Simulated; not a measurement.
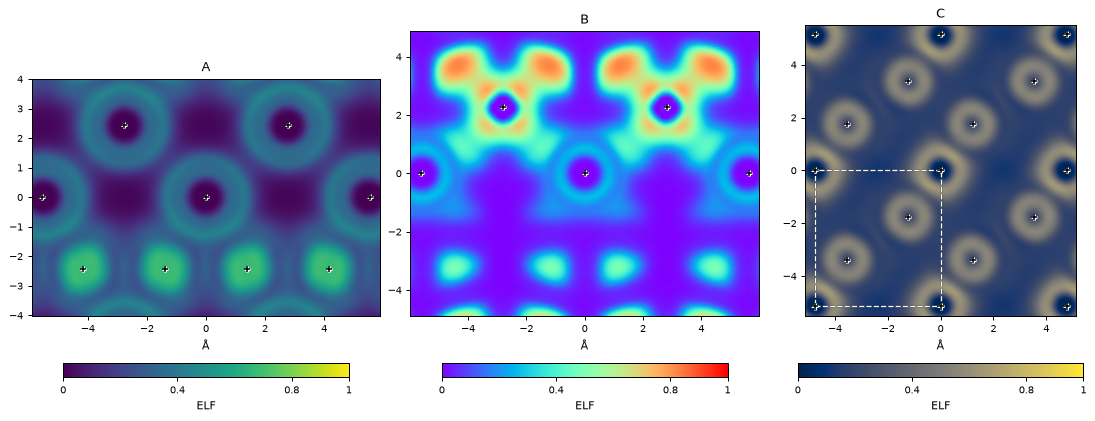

The electron localisation function of 3 systems, each on a plane through atoms (crosses mark nuclei in the plane).

These are results of DFT PBE, scalar-relativistic, plane waves, PAW, not measurements.

System 1: SbPt, the (110) plane of the conventional cell. Space group P6₃/mmc.

```yaml
crystal:
  lattice:
    - [4.22750, 0.00000, 0.00000]
    - [-2.11375, 3.66112, 0.00000]
    - [0.00000, 0.00000, 5.54731]
  atoms:
    - { symbol: Sb, position: [0.33333, 0.66667, 0.25000] }
    - { symbol: Sb, position: [0.66667, 0.33333, 0.75000] }
    - { symbol: Pt, position: [0.00000, 0.00000, 0.00000] }
    - { symbol: Pt, position: [0.00000, 0.00000, 0.50000] }
```

System 2: InPS4, the (010) plane of the conventional cell. Space group I-4; not relaxed (largest force 0.3 eV/Å); computed pressure about 3 GPa in this cell.

System 3: BPd2, the (001) plane of the conventional cell. Space group Pnnm.

```cif
data_structure
_symmetry_space_group_name_H-M 'P 1'
_symmetry_Int_Tables_number 1
_cell_length_a 4.7674
_cell_length_b 5.1479
_cell_length_c 3.1560
_cell_angle_alpha 90.000
_cell_angle_beta 90.000
_cell_angle_gamma 90.000
_cell_volume 77.46
loop_
_atom_site_label
_atom_site_type_symbol
_atom_site_fract_x
_atom_site_fract_y
_atom_site_fract_z
_atom_site_occupancy
B1 B 0.00000 0.00000 0.00000 1
B2 B 0.50000 0.50000 0.50000 1
Pd1 Pd 0.25593 0.34298 0.00000 1
Pd2 Pd 0.74407 0.65702 0.00000 1
Pd3 Pd 0.75593 0.15702 0.50000 1
Pd4 Pd 0.24407 0.84298 0.50000 1
```

Q: Which map belongs to which system?

A: Panel A is system 1, SbPt: the plane holds Sb and Pt. Pt–Pt (2.77 Å): the ELF is about 0.30 at the midpoint: no localised pair shows between them. Panel B is system 2, InPS4: the plane holds In and P. Panel C is system 3, BPd2: the plane holds B and Pd. B–Pd (2.15 Å): the ELF peaks at about 0.65 in the valence shell of B, 0.7 Å from its nucleus, and is about 0.35 at the midpoint.

Timing: 3 timed runs behind this (PBE single point; inputs of 4 to 6 atoms) needed 23 s to 2.4 min of wall time each, on one thread of Intel Xeon Platinum 8488C (Sapphire Rapids). Launch command: `dft run input.yaml --threads 1 --pin off --max-ram 2560MiB --backend cpu --events-out ev --progress --plain --runs-dir out`. The hosts were shared, so the times are rough. The program was a development build.
